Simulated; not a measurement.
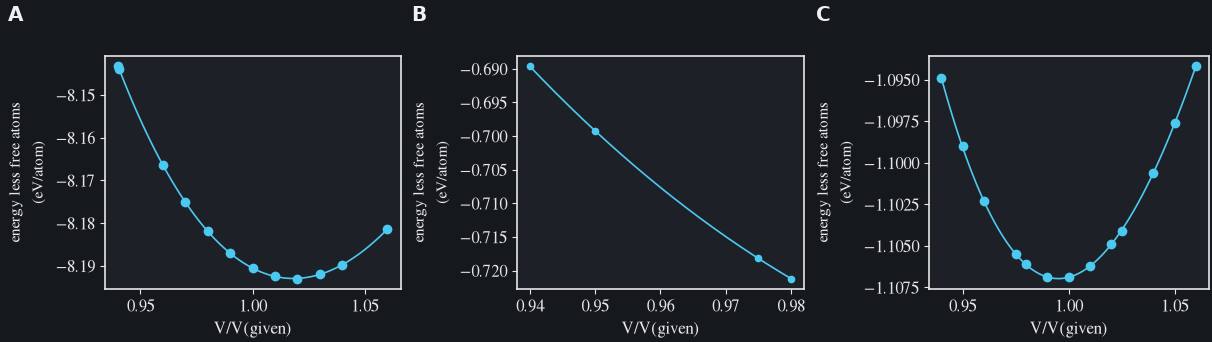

Each panel shows the energy less free atoms against V/V(given) for one of these solids: Cd, P6_3/mmc (No. 194), 21.6 Å³/atom; YN, Fm-3m (No. 225), 14.5 Å³/atom; Zn, P6_3/mmc (No. 194), 15.2 Å³/atom.

Computed with an electronic-structure code: periodic Kohn-Sham DFT of a crystal at fixed atoms, scaled to the stated factor times the given cell; pressure positive in compression, energy less spherical unpolarised free atoms. Level: PBE.

### Which panel belongs to which solid?

A is YN (energy less free atoms from −8.1930 eV/atom to −8.1433 eV/atom, V0 14.76 Å³/atom, B0 159 GPa); B is Cd (energy less free atoms from −0.7212 eV/atom to −0.6896 eV/atom); C is Zn (energy less free atoms from −1.1069 eV/atom to −1.0942 eV/atom, V0 15.14 Å³/atom, B0 73.4 GPa).

For Cd, limits of the calculation: the volumes run don't bracket the minimum of the energy, so any equilibrium value is extrapolated; the atomic fractions, and in a volume scan the shape, are frozen while scaling, which makes layered, chain and framework solids too stiff.

For YN, limits of the calculation: small gap, it may come from the mesh.

For Zn, limits of the calculation: the atomic fractions, and in a volume scan the shape, are frozen while scaling, which makes layered, chain and framework solids too stiff.

Cost: 29 timed runs behind this (inputs of 2 atoms) needed 8 to 58 s of wall time each (median 25 s), on one thread of Arm Neoverse V1 or Arm Neoverse V2. Launch command: `dft run input.yaml --threads 1 --pin off --max-ram 3072MiB --backend cpu --events-out ev --progress --plain --runs-dir out`. The hosts were shared with other jobs. The program was a development build.
